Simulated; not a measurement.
**TiFe: density-of-states calculation (part 1 of 2)**

TiFe (Pm-3m, 2 atoms in the cell), computed with DFT PBE, scalar-relativistic, plane waves, PAW, spin-polarised.

The structure derives from an entry of the Crystallography Open Database. It belongs to a series of runs on one base structure; here: input drawn at random. Figures and captions count atoms from 1; the log counts them from 0 in places.

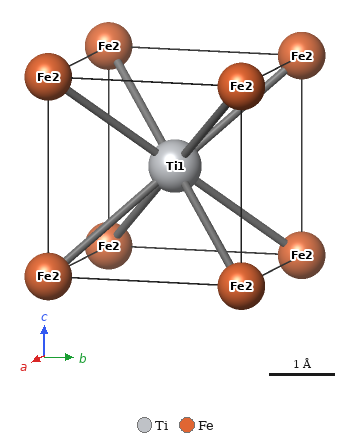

Figure 1. The structure (ball-and-stick view of the cell of the calculation, seen slightly off an axis; atoms are numbered from 1 in the order of the input). Near neighbours in the crystal (not all of them lie inside the picture): Ti has 8 Fe at 2.73 Å; Fe has 8 Ti at 2.73 Å.

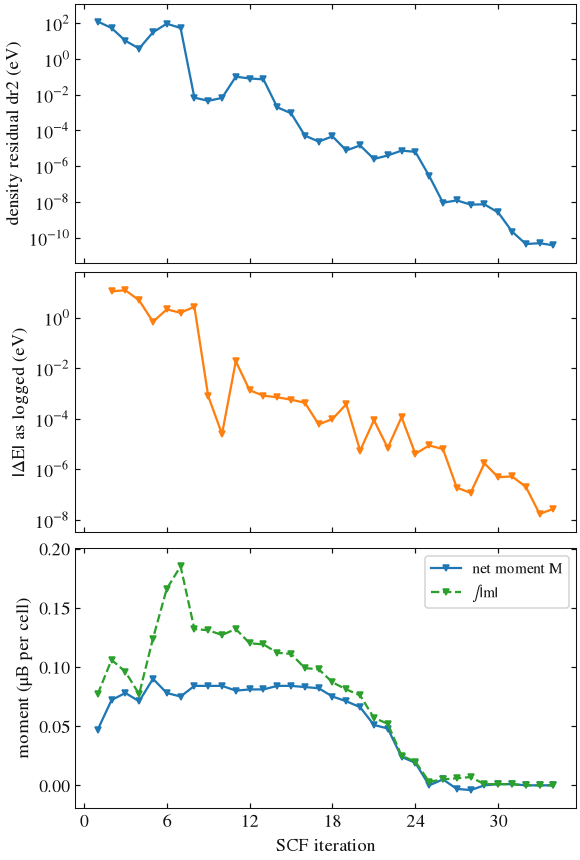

Figure 2. Convergence of the self-consistent field: density residual dr2, size of the energy change and magnetic moment against the SCF iteration. The residual falls unevenly and jumps up by a factor of two or more 3 times on the way down. The net moment stays at 0.0 μB per cell, and ∫|m| falls to zero.

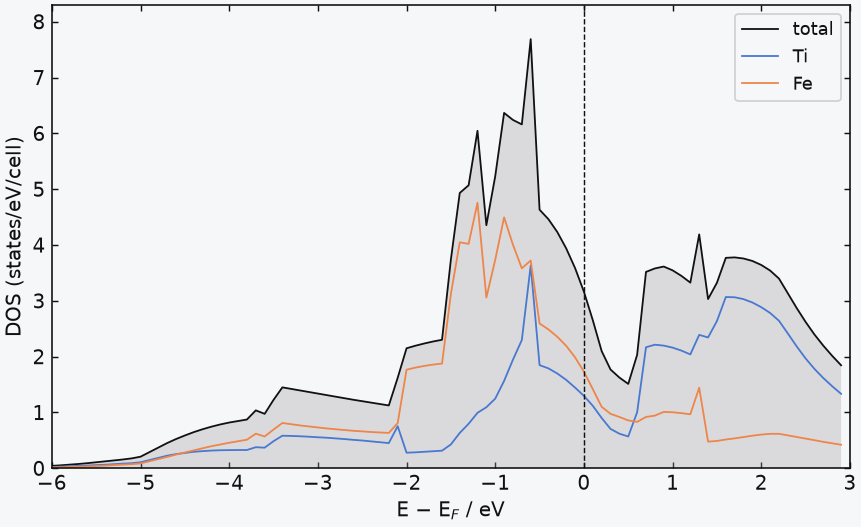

Figure 3. Density of states (projected on Löwdin-orthogonalised atomic shells), with energies from the Fermi level. There are states at the Fermi level: a metal at this level of theory.

The input that produced these results follows, with the program's output.

Input file:
```yaml
crystal:
  lattice:
    - [3.1536627423, 0.0, 0.0]
    - [0.0, 3.1536627423, 0.0]
    - [0.0, 0.0, 3.1536627423]
  atoms:
    - { symbol: Ti, position: [0.5, 0.5, 0.5] }
    - { symbol: Fe, position: [0.0, 0.0, 0.0], spin: 0.12 }
basis:
  ecutwfc: 150
  ecutrho_ratio: 8
kpoints:
  mp_grid: { kspacing: 0.92 }
hamiltonian:
  xc: pbe
scf:
  occupations: { method: tetrahedron_uncorrected }
  lower_state_search: "off"
  n_extra_bands: 30
  mixing: { algorithm: anderson, beta: 0.082 }
  max_iter: 96
output:
  forces: true
  stress: true
  eigenvalues: true
  populations: true
  dos: { projected: true }
magnetization:
  spin_polarized: true
```

Command:
```bash
dft run input.yaml --threads 1 --pin off --max-ram 1331MiB --backend cpu --events-out ev --progress --plain --runs-dir out
```

Log:
```
Warning: basis.ecutwfc = 150 eV is below the records' recommended 420 eV, and the density's cutoff is lower with it unless basis.ecutrho_ratio is high enough to keep the records' density cutoff: compare with a run at a higher cutoff
Warning: basis.ecutrho_ratio = 8 (ecutrho = 1200 eV) is below the records' recommended 1680 eV
scf.n_extra_bands = 30 over 14 filled bands (N_el = 28.0): the run solves 44 bands
Engine: dft, x86_64-unknown-linux-gnu
Pseudopotentials: kind: paw
Pseudopotential: Ti, paw, valence charge 12, recommended cutoff 420 eV (normal), Ti.paw
Pseudopotential: Fe, paw, valence charge 16, recommended cutoff 420 eV (normal), Fe.paw
Functional definition: PBE
  parameter kappa = 0.804
  parameter beta = 0.06672455060314922
  exchange = pbe_x(kappa = kappa, mu = beta*pi^2/3)
  correlation = pbe_c(beta = beta)
Crystal: 2 atoms, lattice volume = 31.365 Å³
Basis set: ecut = 150 eV, 123 PW (Γ), exchange–correlation on 36×36×36 points (8 copies of the dense FFT grid, shifted against one another)
Bands: 44, of which v1, the nominal top of the filled ones, is band 14 counted from 1 (13 counted from 0)
Symmetry: 48 space group operations
Space group: Pm-3m (ITA 221), of the structure as read, at distance tolerance 3.2e-5 Å
Magnetic group: BNS 221.92 (UNI 1594), of the structure as read, at distance tolerance 3.2e-5 Å
k-points: 4 of 27
Non-local potential: Ti, projectors of the file, l = 0: 3, l = 1: 2, l = 2: 3, l = 3: 1
Non-local potential: Fe, projectors of the file, l = 0: 3, l = 1: 2, l = 2: 3, l = 3: 1
PAW form: soft (Blöchl's): semilocal exchange-correlation on the pseudo side does not see the compensation charge
PAW one-centre angular grid: Ti, 590 points (default); XC on 64 Gauss nodes
PAW one-centre angular grid: Fe, 590 points (default); XC on 64 Gauss nodes
Initial density: superposition of atomic densities (chi_scale 0.1, normalization cell)
Starting moments: Σ|m| = 0.12 μB on 1 of 2 sites
Initial wavefunctions: pseudopotential atomic-orbital guess
Functional: x = pbe(κ = 0.804, μ = 0.2195149727645171), c = pbe(β = 0.06672455060314922)
```

Timing: the PBE single point behind this (2 atoms in its input) took 3.4 s of wall time on one thread (processor not recorded). The program was a development build.
